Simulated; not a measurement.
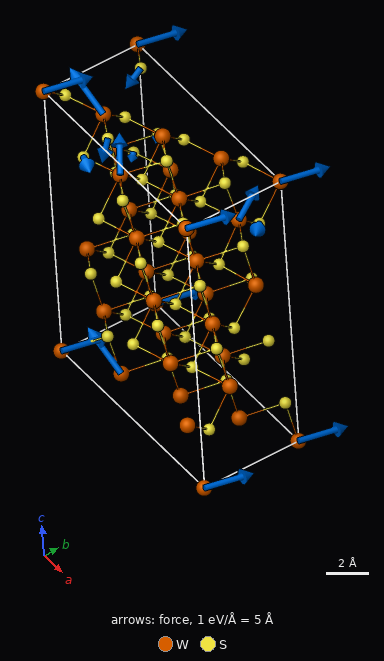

Starting geometry of a defect cell of composition W$_{23}$S$_{48}$ (cell charge −2) (coarse preliminary run) with the computed forces as blue arrows. The picture is a ball-and-stick view of the cell of the calculation, seen slightly off an axis.

Case: W vacancy (site a), charge -2, atoms relaxed at the host's cell.

Computed with DFT PBE, scalar-relativistic, plane waves, PAW. (plane-wave cutoff 420 eV; k-point mesh 1 × 1 × 1; occupations gaussian; smearing width 0.01 eV; collinear spin; atoms relaxed in a fixed cell; force threshold 0.025 eV/Å; at most 45 steps)

What follows when this structure is relaxed?

Answer. It isn't relaxed: the largest force vector, on W atoms, is 0.57 eV/Å. The final displacements follow the starting forces only in part (cosine between the two patterns 0.64). The energy falls by 47.1 meV per cell of the calculation in 2 accepted moves (3 points after the start). Largest force component: 0.46 eV/Å at the start, 0.019 eV/Å at the end. The line search rejected the trial step at point 1 of the run, counted from 0. The largest moves, 0.040 Å, are those of W atoms. By element the largest moves are W 0.040 Å, S 0.035 Å. The cell doesn't change. Some distances before and after: W–W 3.226 → 3.157 Å, W–W 3.187 → 3.223 Å, W–W 3.188 → 3.160 Å, S–W 2.359 → 2.343 Å. The program noted that the starting moments weren't kept.

Limits of the set-up: the cell is charged, on a uniform background, and energies carry no finite-size correction.

Timing: the PBE relaxation behind this (71 atoms in its input) took 3.4 min on 4 threads of Arm Neoverse V1, with a peak memory of 3.4 GiB. The command was `dft run input.yaml --threads 4 --pin off --max-ram 10240MiB --backend cpu --events-out ev --progress --plain --runs-dir out`. The machine was shared, and the program was a development build.
